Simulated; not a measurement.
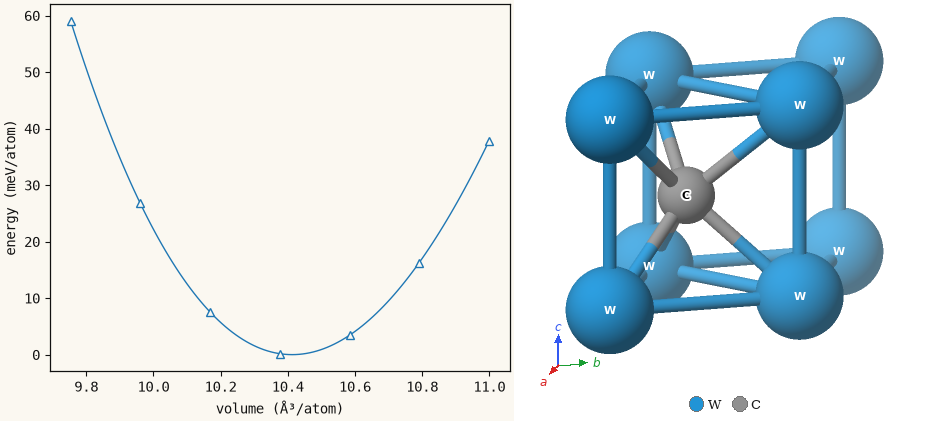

Plotted: energy against volume for WC, space group P-6m2 (No. 187). The conventional cell is drawn beside the plot.

The given structure:
```cif
data_structure
_symmetry_space_group_name_H-M 'P 1'
_symmetry_Int_Tables_number 1
_cell_length_a 2.9065
_cell_length_b 2.9065
_cell_length_c 2.8366
_cell_angle_alpha 90.000
_cell_angle_beta 90.000
_cell_angle_gamma 120.000
_cell_volume 20.75
loop_
_atom_site_label
_atom_site_type_symbol
_atom_site_fract_x
_atom_site_fract_y
_atom_site_fract_z
_atom_site_occupancy
W1 W 0.00000 0.00000 0.00000 1
C1 C 0.66667 0.33333 0.50000 1
```

Calculation: all-electron LAPW DFT, no spin polarisation; energies at scaled volumes of the given cell, shape and fractions fixed, counted from the fit's minimum, third-order Birch-Murnaghan fit. Level: r2SCAN.

```json
{"setting": "k mesh", "value": "10×10×9"}
{"setting": "occupations", "value": "Fermi–Dirac"}
{"setting": "smearing width", "value": "0.05 eV"}
{"setting": "potentials", "value": "all electron LAPW, scalar relativistic"}
{"setting": "program settings", "value": "basis error eV/atom 0.001"}
```

This calculation gives: equilibrium volume 10.41 Å³/atom and bulk modulus 404 GPa.

Now the level changes from r2SCAN to LDA. How do these quantities change?

The equilibrium volume falls from 10.41 to 10.13 Å³/atom (−2.7 %) and the bulk modulus rises from 404 to 425 GPa (+5.2 %).

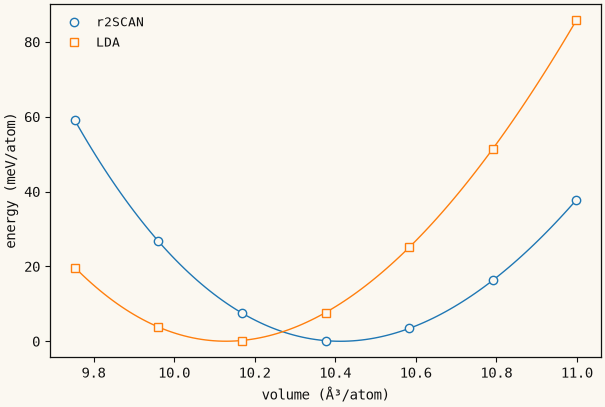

The two results together.

For both, limits of the calculation: the atomic fractions, and in a volume scan the shape, are frozen while scaling, which makes layered, chain and framework solids too stiff.

V0 and the bulk modulus come from third-order Birch–Murnaghan fits.

Wall times with 2 atoms in the input: LDA equation of state, 6.4 min; r2SCAN equation of state, 6.7 min. They ran on one thread of Intel Xeon at 2.5 GHz (Skylake/Cascade Lake). This isn't a like-for-like benchmark. The hosts were shared, and the program was a development build.
